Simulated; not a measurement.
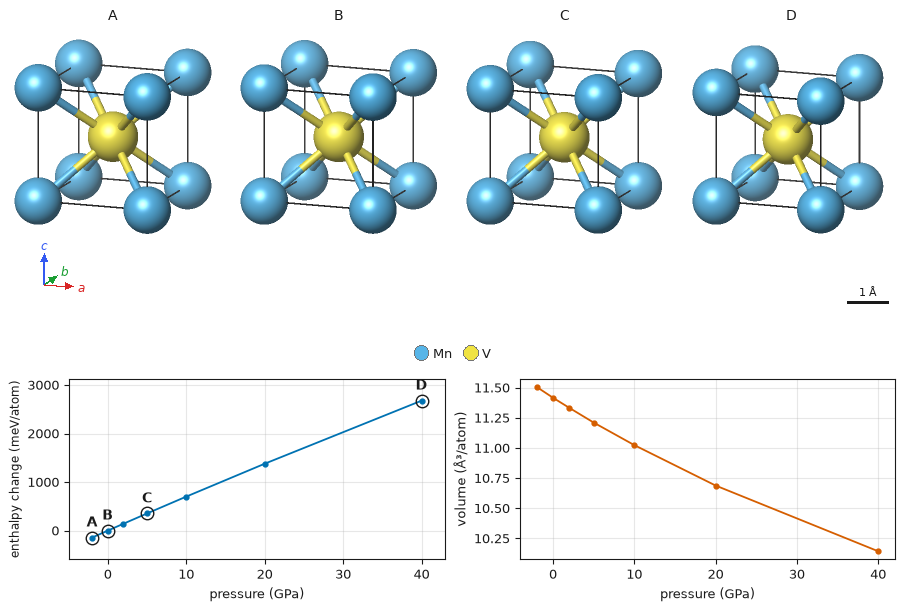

Members of a series of calculations on solid MnV (set up in Pm-3m), marked on the first curve. The picture is a ball-and-stick view of the cell of the calculation, seen slightly off an axis.

The calculation used DFT PBEsol, scalar-relativistic, plane waves, PAW. Settings: plane-wave cutoff 420 eV; k-point mesh 14 × 14 × 14; occupations gaussian; smearing width 0.1 eV; no spin polarisation.

How does the crystal respond to pressure?

The structure is relaxed at several pressures. A (pressure −2.0 GPa): enthalpy change −143 meV/atom, volume 11.51 Å³ per atom. B (pressure 0.0 GPa): enthalpy change 0.0 meV/atom, volume 11.42 Å³ per atom. C (pressure 5.0 GPa): enthalpy change 353 meV/atom, volume 11.21 Å³ per atom. D (pressure 40.0 GPa): enthalpy change 2677 meV/atom, volume 10.14 Å³ per atom. The rest compares A with D. Cell: a = b = c 2.844 → 2.727 Å (−4.1 %). Volume −11.8 %. Some distances before and after: Mn–V 2.463 → 2.362 Å.

Run times: 7 of the runs behind this (inputs of 2 atoms) needed 3.1 to 14 s of wall time each (median 10 s), on 1 to 4 threads of Arm Neoverse V1 (where recorded). Among them: PBEsol cell relaxation, 3.1 s on 4 threads. Some hosts were shared, so the times are rough. The program was a development build.
